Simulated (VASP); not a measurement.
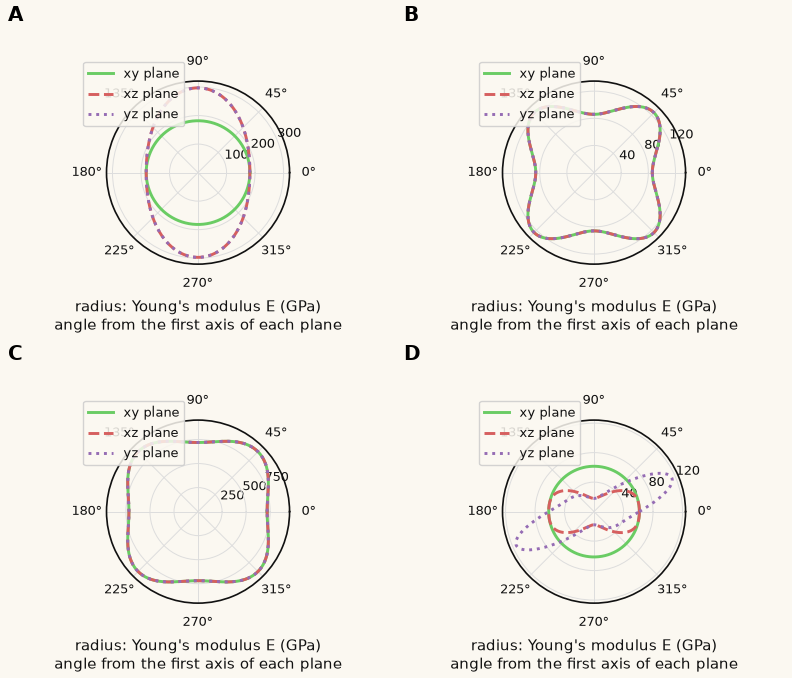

Each panel shows the Young's modulus as a function of direction in the xy, xz and yz planes for one of these solids: AlP, F-43m (No. 216), 20.9 Å³/atom; As, R-3m (No. 166), 22.7 Å³/atom; BN, F-43m (No. 216), 6.0 Å³/atom; Si, P6/mmm (No. 191), 15.0 Å³/atom.

Method: plane-wave DFT, no spin polarisation; elastic constants in Voigt order on the axes of the given cell (VASP 6.6.1). Level: PBE.

Match the panels to the solids.

A is Si (E along x, y, z: 182, 182, 297 GPa); B is AlP (E along x, y, z: 85.9, 85.9, 85.9 GPa); C is BN (E along x, y, z: 719, 719, 719 GPa); D is As (E along x, y, z: 61.5, 61.5, 17.9 GPa).

Timing: 4 timed runs behind this (PBE elastic-constant) took 62 s to 12 min of wall time each, on one MPI rank of various AMD EPYC and Intel Xeon processors. The hosts were shared with other jobs, which can slow a run.
